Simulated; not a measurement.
```
Si O
1.0
     0.00000    4.05834    0.00000
     4.15515    0.00000    0.00000
     0.00000    0.00000   -2.66131
Si O
2 4
Direct
  0.50000 0.50000 0.50000
  0.00000 0.00000 0.00000
  0.68479 0.70406 0.00000
  0.81521 0.20406 0.50000
  0.31521 0.29594 0.00000
  0.18479 0.79594 0.50000
```

Space group Pnnm; a point of a scan over the structure, not its minimum; a structure from a database of computed crystals, not necessarily the ambient phase; changed on purpose from its base cell (mode 4 frozen in at +0.057 Å, normal strain along y -0.0233); computed pressure about 8 GPa in this cell; PAW files of the earlier set (soft_1).

Theory: DFT LDA, scalar-relativistic, plane waves, PAW.

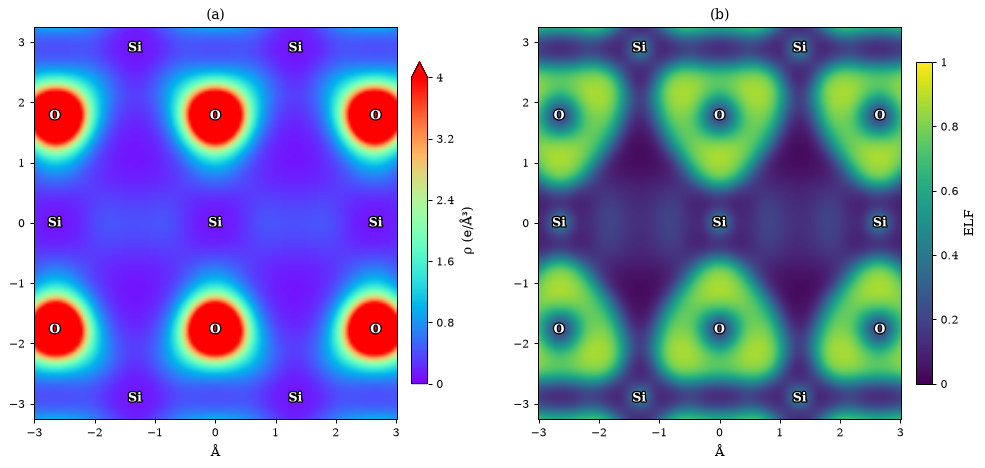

SiO2. (a) valence electron density; (b) electron localisation function on the (110) plane of the conventional cell.

In a PAW calculation such maps are meaningful between the atoms, not at the nuclei.

Q: Read the bonding off the picture.

A: Atoms in the plane: Si and O. Si–O (1.75 Å): the density is about 0.98 e/Å³ at the midpoint; the ELF peaks at about 0.85 between the atoms. Between the atoms the lowest density in this plane is 0.11 e/Å³.

Q: Does the calculation make it a metal, or give it a gap?

A: It is gapped, with a Kohn–Sham gap of 6.2 eV on the k-point mesh (the band edges may lie off the mesh, which would make the gap smaller).

Time and hardware: the LDA single point behind this (6 atoms in its input) took 6.9 s (wall time) on 2 threads of Arm Neoverse N1, with a peak memory of 0.35 GiB. The command was `dft run input.yaml --threads 2 --pin off --max-ram 4096MiB --backend cpu --events-out ev --progress --plain --runs-dir out`. The host was shared, and the program was a development build.
